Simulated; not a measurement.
# HfB: a changed input and its effect

System: HfB (Fm-3m, 2 atoms in the cell).
Method of the first run: DFT PBEsol, scalar-relativistic, plane waves, PAW, no spin polarisation.

The structure derives from an entry of the Crystallography Open Database. Text and figures count atoms from 1; the logs count them from 0 in places.

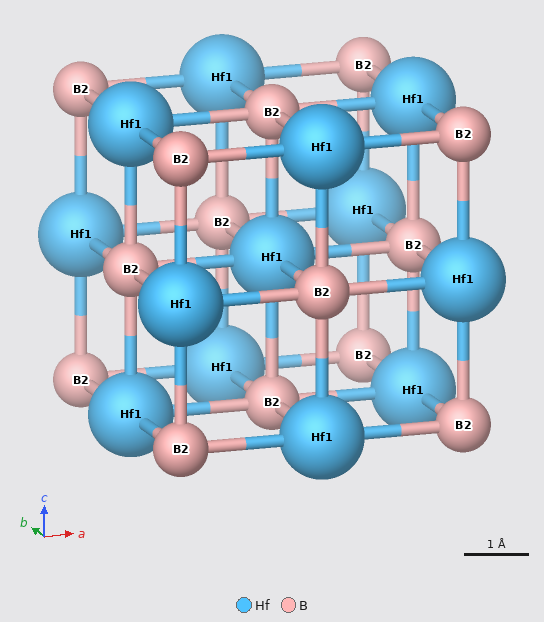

The structure as given in the input (ball-and-stick view of the cell 4 times as large as that of the calculation, set on its symmetry axes, seen slightly off an axis; atoms are numbered from 1 in the order of the input). Near neighbours in the crystal (not all of them lie inside the picture): Hf has 6 B at 2.36 Å; B has 6 Hf at 2.36 Å.

### Input, the first run
```yaml
crystal:
  lattice:
    - [0.0, 2.3630838, 2.3630838]
    - [2.3630838, 0.0, 2.3630838]
    - [2.3630838, 2.3630838, 0.0]
  atoms:
    - { symbol: Hf, position: [0.5, 0.5, 0.5] }
    - { symbol: B, position: [0.0, 0.0, 0.0] }
basis:
  ecutwfc: 420
kpoints:
  mp_grid: { grid: [16, 16, 16] }
hamiltonian:
  xc: pbesol
scf:
  occupations: { method: gaussian, width: 0.1 }
output:
  forces: true
  stress: true
  eigenvalues: true
```

Hardware: 1 thread of an x86-64 CPU, shared host.

### Output, shortened to warnings, some set-up lines, iterations and results (the first run)
```
Basis set: ecut = 420 eV, 531 PW (Γ), exchange–correlation on 48×48×48 points (8 copies of the dense FFT grid, shifted against one another)
Symmetry: 48 space group operations
k-points: 145 of 4096
Initial density: superposition of atomic densities (neutral atoms: chi_scale 0, normalization atom), corrected by the library's trained network
[...]
SCF iter   1: F=—  HF=-15751.546545 eV  |F-HF|=—  |Δ(HF+E_count)|=         —  Δρ=5.65e-3  dr2=1.14e-2  ethr=1.77e-3  ⟨swp⟩=4.4  Hψ=10943  notcnv=0
SCF iter   2: F=—  HF=-15751.543863 eV  |F-HF|=—  |Δ(HF+E_count)|=   2.68e-3  Δρ=3.13e-3  dr2=3.41e-3  ethr=3.93e-5  ⟨swp⟩=1.1  Hψ=3932  notcnv=0
SCF iter   3: F=—  HF=-15751.542875 eV  |F-HF|=—  |Δ(HF+E_count)|=   9.88e-4  Δρ=5.23e-4  dr2=5.97e-5  ethr=1.18e-5  ⟨swp⟩=2.8  Hψ=4069  notcnv=0  defer=3
SCF iter   4: F=—  HF=-15751.542831 eV  |F-HF|=—  |Δ(HF+E_count)|=   4.45e-5  Δρ=3.49e-4  dr2=3.63e-5  ethr=2.06e-7  ⟨swp⟩=2.5  Hψ=5042  notcnv=0  defer=3
SCF iter   5: F=—  HF=-15751.542817 eV  |F-HF|=—  |Δ(HF+E_count)|=   1.31e-5  Δρ=1.61e-4  dr2=7.98e-6  ethr=1.25e-7  ⟨swp⟩=2.6  Hψ=4768  notcnv=0  defer=3
SCF iter   6: F=—  HF=-15751.542811 eV  |F-HF|=—  |Δ(HF+E_count)|=   6.43e-6  Δρ=3.59e-5  dr2=3.84e-7  ethr=2.75e-8  ⟨swp⟩=2.0  Hψ=4773  notcnv=0  defer=3
SCF iter   7: F=-15751.542810 eV  HF=-15751.542810 eV  |F-HF|=3.70e-9  |Δ(HF+E_count)|=   8.06e-7  Δρ=6.13e-6  dr2=8.53e-9  ethr=3.45e-10  ⟨swp⟩=7.0  Hψ=13669  notcnv=0
SCF 1 converged in 7 iterations: F = -15751.542810 eV  dr2 = 8.53e-9
SCF converged after 7 iterations
Free energy (F): -15751.542810 eV
Harris-Foulkes:  -15751.542810 eV  (|F-HF|=3.70e-9)
Internal energy: -15751.538635 eV  (E = F + TS)
E sigma→0 (E₀):  -15751.540723 eV
Entropy (-TS):   -0.004175 eV (-2.087 meV/atom)
Fermi energy:    18.150586 eV
--- Per-component energies (eV) ---
  E_band       = 71.368765
  E_kinetic    = 473.688235
  E_local      = -5200.780955  (includes V_loc(G=0)·N_el)
  E_nonlocal   = -1224.975312
  E_hartree    = 2457.177350
  E_xc         = -330.729681
  E_vxc        = -305.472517  (∫ρ·V_xc dr)
  E_paw        = -6883.786777  (= ΣΔE_a)
  E_vpaw       = 1414.548472  (= ΣTr[D̂ρ^β])
  E_aug_tail   = -0.000005  (compensation charges beyond the density's cutoff)
  E_ewald      = -5043.397293
  E_core_change = 1.265803  (= ΣΔE_core)
  E_smearing   = -0.004175  (= −TS)
  E_closure    = -0.000000  (closes the sum)
  Σ components = -15751.542810   (vs F -15751.542810, Δ=0.00e0)
--- Forces (eV/Å), atoms counted from 1 ---
  atom   1  Hf     0.00000000    -0.00000000    -0.00000000
  atom   2  B     -0.00000000     0.00000000     0.00000000
  max |Σ_I F_I| component: 1.32e-28 eV/Å
--- Stress (GPa, compression-positive) ---
        7.473987       0.000000      -0.000000
        0.000000       7.473987      -0.000000
        0.000000      -0.000000       7.473987
  P = ⅓ Tr σ = 7.4740 GPa (74.740 kbar)
```

For the second run the input was changed thus:
```diff
-    - [0.0, 2.3630838, 2.3630838]
-    - [2.3630838, 0.0, 2.3630838]
-    - [2.3630838, 2.3630838, 0.0]
+    - [0.0, 2.31, 2.31]
+    - [2.31, 0.0, 2.31]
+    - [2.31, 2.31, 0.0]
-  mp_grid: { grid: [16, 16, 16] }
+  mp_grid: { grid: [6, 6, 6] }
```

How does the second run compare with the first run?

With the same functional and potentials, the second run lies 73.2 meV per atom higher (other lines of the input change too). The pressure goes from 7.47 to 23.56 GPa. The volume per atom goes from 13.20 to 12.33 Å³. The SCF takes 6 iterations against 7. The irreducible k-points go from 145 to 16.

### Output, shortened to warnings, some set-up lines, iterations and results (the second run)
```
Basis set: ecut = 420 eV, 531 PW (Γ), exchange–correlation on 48×48×48 points (8 copies of the dense FFT grid, shifted against one another)
Symmetry: 48 space group operations
k-points: 16 of 216
Initial density: superposition of atomic densities (neutral atoms: chi_scale 0, normalization atom), corrected by the library's trained network
[...]
SCF iter   1: F=—  HF=-15751.400458 eV  |F-HF|=—  |Δ(HF+E_count)|=         —  Δρ=6.28e-3  dr2=1.22e-2  ethr=1.77e-3  ⟨swp⟩=5.1  Hψ=1253  notcnv=0
SCF iter   2: F=—  HF=-15751.396578 eV  |F-HF|=—  |Δ(HF+E_count)|=   3.88e-3  Δρ=1.67e-3  dr2=5.51e-4  ethr=4.21e-5  ⟨swp⟩=1.9  Hψ=501  notcnv=0  defer=2
SCF iter   3: F=—  HF=-15751.396511 eV  |F-HF|=—  |Δ(HF+E_count)|=   6.69e-5  Δρ=7.34e-4  dr2=7.54e-5  ethr=1.90e-6  ⟨swp⟩=2.1  Hψ=517  notcnv=0  defer=2
SCF iter   4: F=—  HF=-15751.396500 eV  |F-HF|=—  |Δ(HF+E_count)|=   1.09e-5  Δρ=2.72e-4  dr2=9.93e-6  ethr=2.60e-7  ⟨swp⟩=2.1  Hψ=522  notcnv=0  defer=2
SCF iter   5: F=—  HF=-15751.396503 eV  |F-HF|=—  |Δ(HF+E_count)|=   2.10e-6  Δρ=6.74e-5  dr2=4.32e-7  ethr=3.43e-8  ⟨swp⟩=2.1  Hψ=515  notcnv=0  defer=2
SCF iter   6: F=-15751.396503 eV  HF=-15751.396503 eV  |F-HF|=2.90e-9  |Δ(HF+E_count)|=   4.73e-7  Δρ=3.05e-6  dr2=7.57e-10  ethr=3.45e-10  ⟨swp⟩=7.3  Hψ=1565  notcnv=0
SCF 1 converged in 6 iterations: F = -15751.396503 eV  dr2 = 7.57e-10
SCF converged after 6 iterations
Free energy (F): -15751.396503 eV
Harris-Foulkes:  -15751.396503 eV  (|F-HF|=2.90e-9)
Internal energy: -15751.388182 eV  (E = F + TS)
E sigma→0 (E₀):  -15751.392342 eV
Entropy (-TS):   -0.008321 eV (-4.161 meV/atom)
Fermi energy:    19.323120 eV
--- Per-component energies (eV) ---
  E_band       = 117.557771
  E_kinetic    = 478.753760
  E_local      = -5019.715969  (includes V_loc(G=0)·N_el)
  E_nonlocal   = -1224.144199
  E_hartree    = 2389.335560
  E_xc         = -332.540395
  E_vxc        = -307.812575  (∫ρ·V_xc dr)
  E_paw        = -6885.048172  (= ΣΔE_a)
  E_vpaw       = 1411.807221  (= ΣTr[D̂ρ^β])
  E_aug_tail   = -0.000005  (compensation charges beyond the density's cutoff)
  E_ewald      = -5159.294563
  E_core_change = 1.265803  (= ΣΔE_core)
  E_smearing   = -0.008321  (= −TS)
  E_closure    = -0.000000  (closes the sum)
  Σ components = -15751.396503   (vs F -15751.396503, Δ=0.00e0)
--- Forces (eV/Å), atoms counted from 1 ---
  atom   1  Hf     0.00000000    -0.00000000    -0.00000000
  atom   2  B     -0.00000000     0.00000000     0.00000000
  max |Σ_I F_I| component: 1.20e-28 eV/Å
--- Stress (GPa, compression-positive) ---
       23.558330      -0.000000      -0.000000
        0.000000      23.558330      -0.000000
       -0.000000       0.000000      23.558330
  P = ⅓ Tr σ = 23.5583 GPa (235.583 kbar)
```

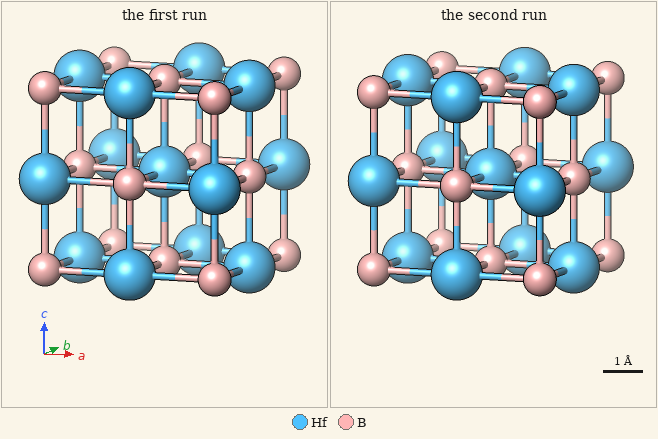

The two input geometries at one scale (ball-and-stick view of the cell 4 times as large as that of the calculation, set on its symmetry axes, seen slightly off an axis). No atom moves by more than 0.005 Å relative to the cell. The drawn cell changes as follows: a = b = c 4.726 → 4.620 Å (−2.2 %); the volume changes by −6.6 %. Among the contacts that change: B–Hf 2.363 → 2.310 Å.

### The two runs side by side

| quantity | the first run | the second run |
| --- | --- | --- |
| outcome | converged | converged |
| free energy per atom (eV) | −7875.7714 | −7875.6983 |
| energy per atom, smearing taken to zero (eV) | −7875.7704 | −7875.6962 |
| gap on the mesh (eV) | 0.00 | 0.00 |
| pressure (GPa) | 7.47 | 23.56 |
| volume per atom (Å³) | 13.20 | 12.33 |
| largest force (eV/Å) | 0.000 | 0.000 |
| SCF iterations | 7 | 6 |
| irreducible k-points | 145 | 16 |
| plane waves at Γ | 531 | 531 |
| wall time (shared host) | 3.9 s | 0.98 s |

For both runs: Spin–orbit coupling is left out, which matters for Hf. For the first run: The cell is under a pressure of 7.5 GPa at this level, so it is not at its volume of zero pressure. For the second run: The cell is under a pressure of 24 GPa at this level, so it is not at its volume of zero pressure.
